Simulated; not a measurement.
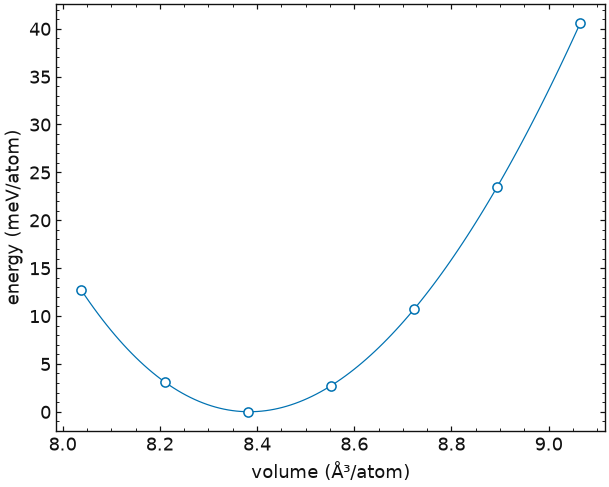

The plot gives the computed energy against volume.

Computed with an electronic-structure code: all-electron LAPW DFT, no spin polarisation; energies at scaled volumes of the given cell, shape and fractions fixed, counted from the fit's minimum, third-order Birch-Murnaghan fit. Level: PBEsol.

For which of these solids was it computed?
A. Pb, Fd-3m (No. 227)
B. BaTiO₃, Amm2 (No. 38)
C. TiB₂, P6/mmm (No. 191)

C, TiB₂: energy from 0.00 meV/atom to 40.59 meV/atom, V0 8.384 Å³/atom, B0 267 GPa. The others give: BaTiO₃, energy from 0.07 meV/atom to 43.44 meV/atom, V0 12.57 Å³/atom, B0 178 GPa; Pb, energy from 0.12 meV/atom to 24.55 meV/atom, V0 41.26 Å³/atom, B0 30.5 GPa.

For BaTiO₃, limits of the calculation: shape and atomic fractions are frozen while scaling, which makes layered, chain and framework solids too stiff.

For Pb, limits of the calculation: spin-orbit coupling left out, heavy elements.

For TiB₂, limits of the calculation: shape and atomic fractions are frozen while scaling, which makes layered, chain and framework solids too stiff.

Run times: 3 timed runs behind this (PBEsol equation of state; inputs of 2 to 5 atoms) took 25 s to 6.1 min of wall time each, on 1 to 4 threads of various AMD EPYC and Intel Xeon processors. The hosts were shared, so the times are rough. The program was a development build.
